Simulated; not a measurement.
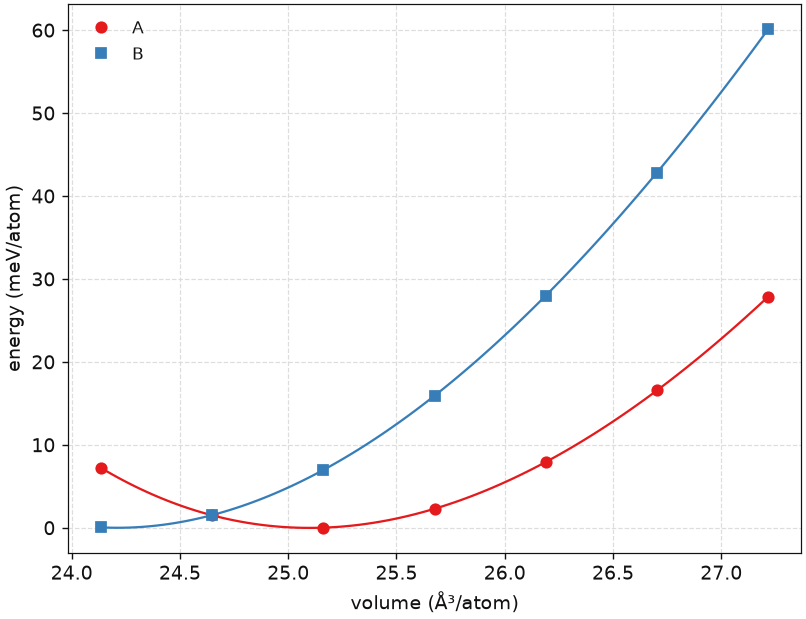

The figure compares two calculations of the energy against volume, each curve from its own zero. The first is for ZnCdSe₂, space group P-4m2 (No. 115).

The cell holds 4 atoms.

Method: all-electron LAPW DFT, no spin polarisation; energies at scaled volumes of the given cell, shape and fractions fixed, counted from the fit's minimum, third-order Birch-Murnaghan fit. Level: PBEsol.

- k mesh: 7×7×5
- occupations: Fermi–Dirac
- smearing width: 0.05 eV
- potentials: all electron LAPW, scalar relativistic
- program settings: basis error eV/atom 0.002

In the second, the level changes from PBEsol to LDA.

Question: Which of A and B is the second calculation, and what did the change do?

Answer: B. The equilibrium volume falls from 25.10 to 24.21 Å³/atom (−3.5 %) and the bulk modulus rises from 58.2 to 64.4 GPa (+11 %).

For PBEsol, limits of the calculation: the atomic fractions, and in a volume scan the shape, are frozen while scaling, which makes layered, chain and framework solids too stiff.

For LDA, limits of the calculation: the fit and the printed pressures may not fully agree, or the minimum may lie near the end of the range; the atomic fractions, and in a volume scan the shape, are frozen while scaling, which makes layered, chain and framework solids too stiff.

V0 and the bulk modulus come from third-order Birch–Murnaghan fits.

Wall-clock times with 4 atoms in the input: LDA equation of state, 2.8 min; PBEsol equation of state, 2.8 min. They ran on 2 threads of Intel Xeon Platinum 8488C (Sapphire Rapids). Each time covers all that its run computed. The hosts were shared with other jobs. The program was a development build.
